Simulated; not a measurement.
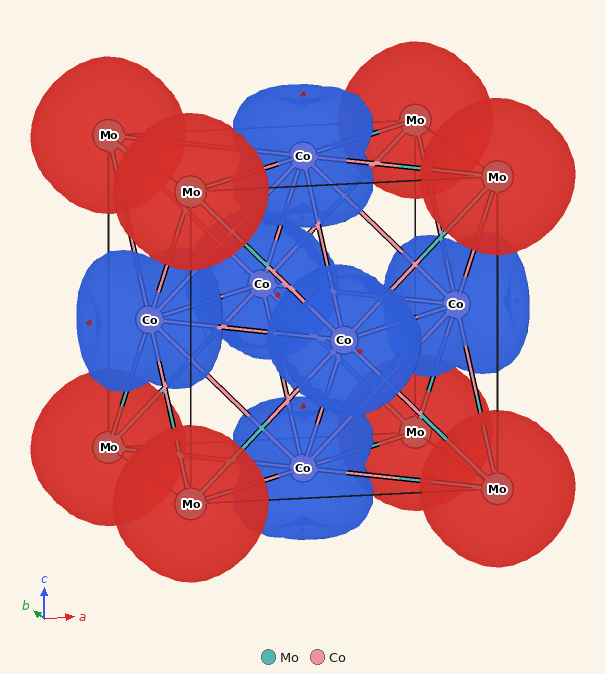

Figure. Co$_{3}$Mo. Isosurfaces of the magnetisation density (up minus down) at +0.03 (blue) and −0.03 e/Å³ (red), seen slightly off an axis. Sticks mark near contacts.

Space group Pm-3m; a cell that goes back to a database of computed crystals (as listed there, or changed since), not necessarily the ambient phase; computed pressure about 12 GPa in this cell; the program warned that a starting moment wasn't kept; spin-polarised.

Level of theory: Kohn-Sham DFT of a periodic cell, r2SCAN, built-in PAW.

The density is the valence pseudo-density of a PAW calculation; it isn't the true density close to the nuclei.

### Describe the spin distribution.

The largest spin moments sit on Co: +0.5 μB (×3) in one cell of 4 atoms, with smaller moments on other sites: Mo (up to −0.19 μB): parallel moments on the main sites in this solution. The cell of the calculation (4 atoms) carries 1.1 μB of net spin moment.

Time and hardware: a run of the r2SCAN single point behind this (4 atoms in its input) took 39 s of wall time on 2 threads of Arm Neoverse V1, with a peak memory of 0.56 GiB. The host was shared, so the time is rough. The program was a development build.
